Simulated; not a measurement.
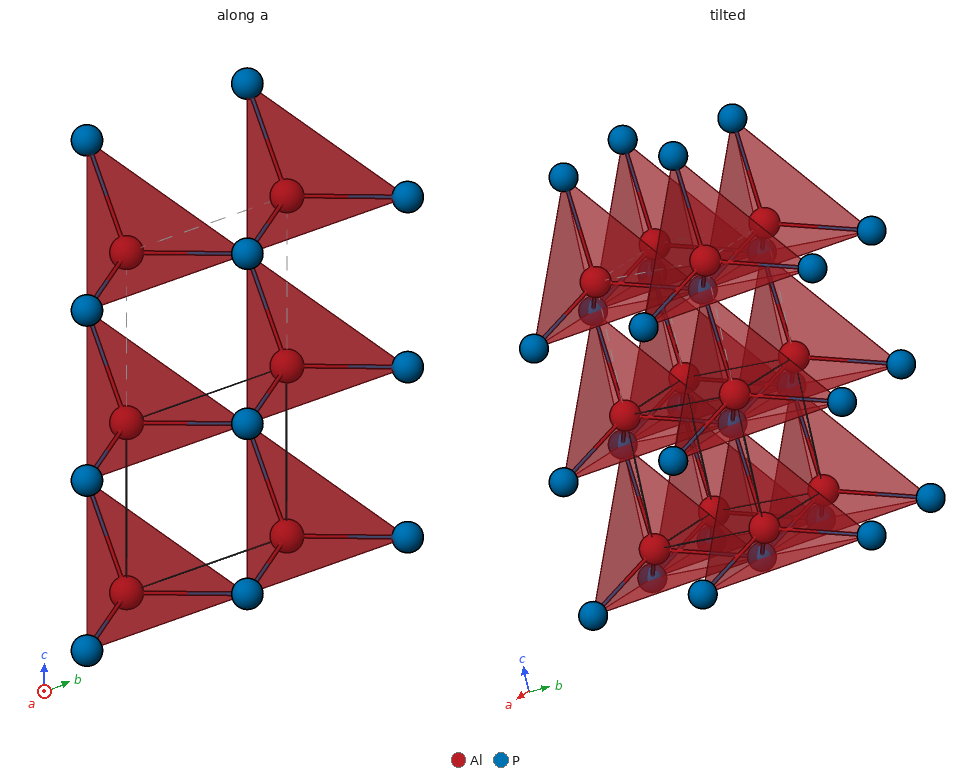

The figure gives a polyhedral picture of the atoms, viewed along the a axis and slightly off an axis. One simulation cell is drawn solid; the view covers 1×1×2 cells. Some neighbours outside the box are added.

Input deck:
```yaml
crystal:
  lattice:
    - [0.0, 2.7255, 2.7255]
    - [2.7255, 0.0, 2.7255]
    - [2.7255, 2.7255, 0.0]
  atoms:
    - { symbol: Al, position: [0.0, 0.0, 0.0] }
    - { symbol: P, position: [0.7141056687, 0.7531810677, 0.7419097413] }
basis:
  ecutwfc: 420
kpoints:
  mp_grid: { grid: [8, 8, 8] }
hamiltonian:
  xc: pbesol
scf:
  occupations: { method: gaussian, width: 0.02 }
output:
  forces: true
  stress: true
  eigenvalues: true
```
Run as:
```sh
dft run input.yaml --threads 1 --pin off --max-ram 1331MiB --backend cpu --events-out ev --progress --plain --runs-dir out
```

Theory: DFT PBEsol, scalar-relativistic, plane waves, PAW. Numerical settings: a cutoff energy of 420 eV, an 8×8×8 k-point grid, Gaussian smearing of 0.02 eV, no spin polarisation.

**What does the calculation say: metal or gapped?**

A semiconductor at this level, with a gap of 0.98 eV on the k-mesh (the true edges may lie between mesh points, so the gap can be somewhat smaller).

**Would the cell expand or shrink if it could?**

The computed pressure is 1.7 GPa (compressed: it would expand). The stress isn't hydrostatic: its largest component is 4.2 GPa in size.

The structure was taken from a structure as deposited in the Crystallography Open Database. The cell was then strained or its atoms displaced on purpose. It was the input of a calculation with the program.

At this level of theory the cell isn't at rest (force components up to 1.2 eV/Å), so its distances can differ from those at equilibrium, the more so the softer the solid.

The PBEsol single point behind this (2 atoms in its input) took 18 s on one thread (processor not recorded). The program was a development build.
